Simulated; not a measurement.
Start from this file.

```
CELL_PARAMETERS angstrom
4.10001 0.00000 0.00000
0.00000 4.10001 0.00000
0.00000 0.00000 4.10001
ATOMIC_POSITIONS crystal
Ba 0.00000 0.00000 0.00000
Zr 0.50000 0.50000 0.50000
O 0.50000 0.00000 0.50000
O 0.50000 0.50000 0.00000
O 0.00000 0.50000 0.50000
```

Q: Work out the structure from the coordinates.

A: Chemical formula BaZrO3. The lattice is primitive cubic and the space group Pm-3m (No. 221). This arrangement goes by the name cubic perovskite. The cell comprises 1 formula unit: 1 Ba, 1 Zr, 3 O. The polyhedra are ZrO6 octahedra; they share corners. Ba is coordinated by twelve O in a cuboctahedral arrangement at 2.90 Å. Zr sits among six O in an octahedral arrangement at 2.05 Å. About every O there are four Ba and two Zr in a distorted octahedral arrangement (2.90 Å to Ba, 2.05 Å to Zr). The bonds build a three-dimensional framework.

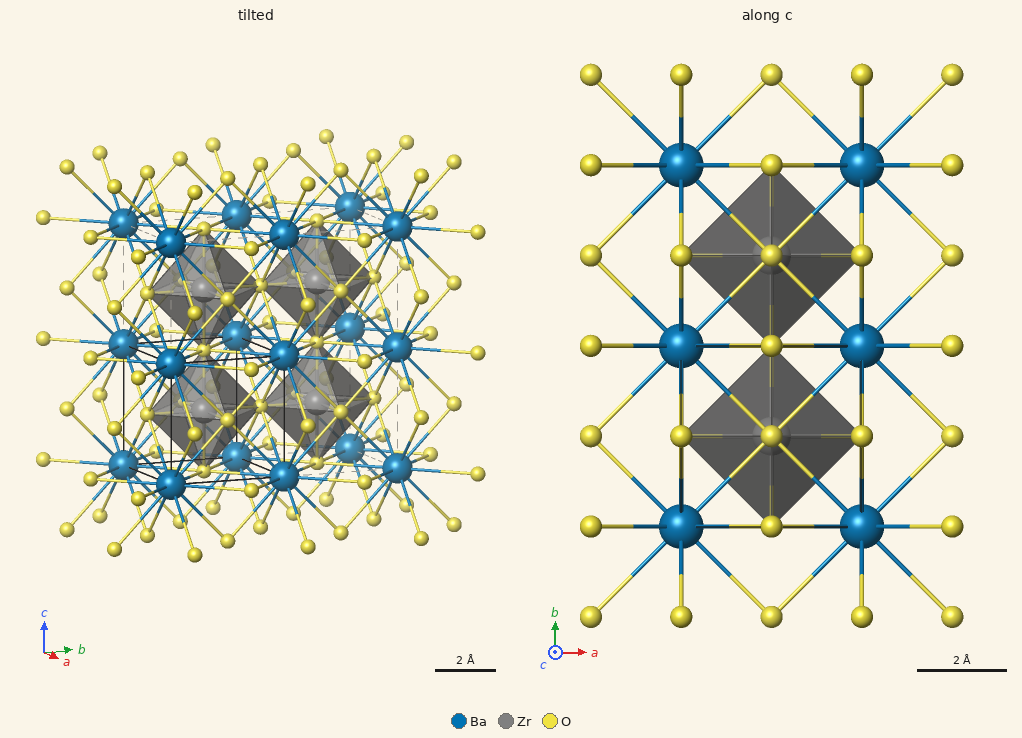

Polyhedral drawing of the structure, looking slightly off an axis and along the c axis. One conventional unit cell is drawn solid; the view covers 1×2×2 cells. Some neighbours outside the box are added.

The structure was taken from a structure listed in the Materials Project. Later steps of the study changed the cell or its atoms. The program was used for an electronic-structure calculation on it.

At this level of theory the cell isn't at rest (compressed, at 17 GPa), so its distances can differ from those at equilibrium, the more so the softer the solid.

Run time: the run behind this (5 atoms in its input, 2 SCF iterations) took 7.5 s of wall time on one thread of AMD EPYC 7R43 (Zen 3), with a peak memory of 0.42 GiB. Command: `dft run input.yaml --threads 1 --pin off --max-ram 2560MiB --backend cpu --events-out ev --progress --plain --runs-dir out`. The host was shared, and the program was a development build.
